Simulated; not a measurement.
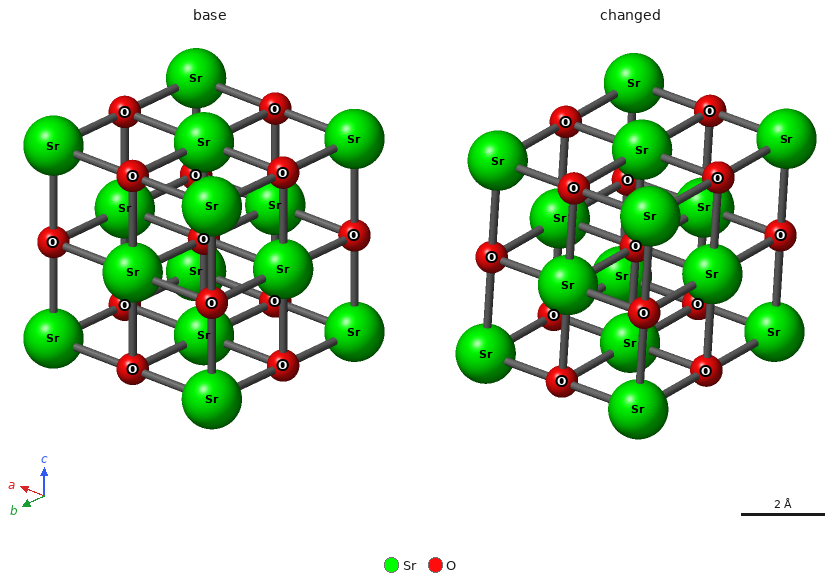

Left: a symmetric starting cell of SrO. Right: the same structure after one change, at the same scale. Style: ball-and-stick. Shown: the conventional cell (4 times the calculation's cell), from a free direction. Lengths and directions refer to the drawn axes.

Computed with DFT PBE, scalar-relativistic, plane waves, PAW. Settings: plane-wave cutoff 420 eV; k-point mesh 8 × 8 × 8; occupations gaussian; smearing width 0.02 eV; no spin polarisation.

What was changed?

Answer. The cell is strained by −8.0 % along [1 1 1] and +4.0 % across it (volume −0.6 %), the atoms keeping their fractional coordinates. No relaxation follows. The starting cell wasn't computed here and needn't be at equilibrium, so pressure and forces aren't due to the change alone.

What does the change do?

Answer. The space group (tolerance 0.01 Å) goes from Fm-3m (No. 225) to R-3m (No. 166). The pressure is 2.9 GPa (not all of it need come from the change, since the unchanged cell can be under pressure at this level too). The principal stresses (compression positive) are 9.6 GPa along [1 1 1] and −0.5 GPa across it. All forces vanish by symmetry.

The PBE single point behind this (2 atoms in its input) took 2.7 s of wall time on one thread (processor not recorded). Launch command: `dft run input.yaml --threads 1 --pin off --max-ram 1331MiB --backend cpu --events-out ev --progress --plain --runs-dir out`. The program was a development build.
